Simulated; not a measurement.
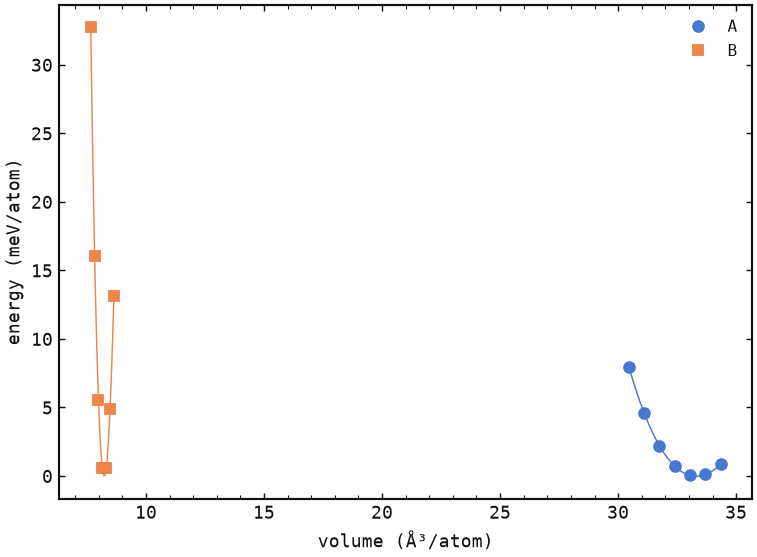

The figure compares two calculations of the energy against volume, each curve from its own zero. The first is for CsH, space group Fm-3m (No. 225).

The cell holds 2 atoms.

Computed with an electronic-structure code: all-electron LAPW DFT, no spin polarisation; energies at scaled volumes of the given cell, shape and fractions fixed, counted from the fit's minimum, third-order Birch-Murnaghan fit. Level: PBE.

k mesh 7×7×7; occupations Fermi–Dirac; smearing width 0.05 eV; potentials all electron LAPW, scalar relativistic; program settings basis error eV/atom 0.0005.

In the second, Cs is replaced by Rh on all its sites, which gives HRh in the same structure. The second calculation uses k mesh 11×11×11.

Which of A and B is the second calculation, and what did the change do?

B. The equilibrium volume falls from 33.31 to 8.23 Å³/atom (−75 %) and the bulk modulus rises from 9.1 to 230.0 GPa (+2427 %).

V0 and the bulk modulus come from third-order Birch–Murnaghan fits.

Run times: of two timed runs behind this (PBE equation of state; inputs of 2 atoms), the shorter took 17 s of wall time and the longer 31 s, on one thread of Intel Xeon 6975P-C (Granite Rapids) or Intel Xeon Platinum 8488C (Sapphire Rapids). The hosts were shared, so the times are rough. The program was a development build.
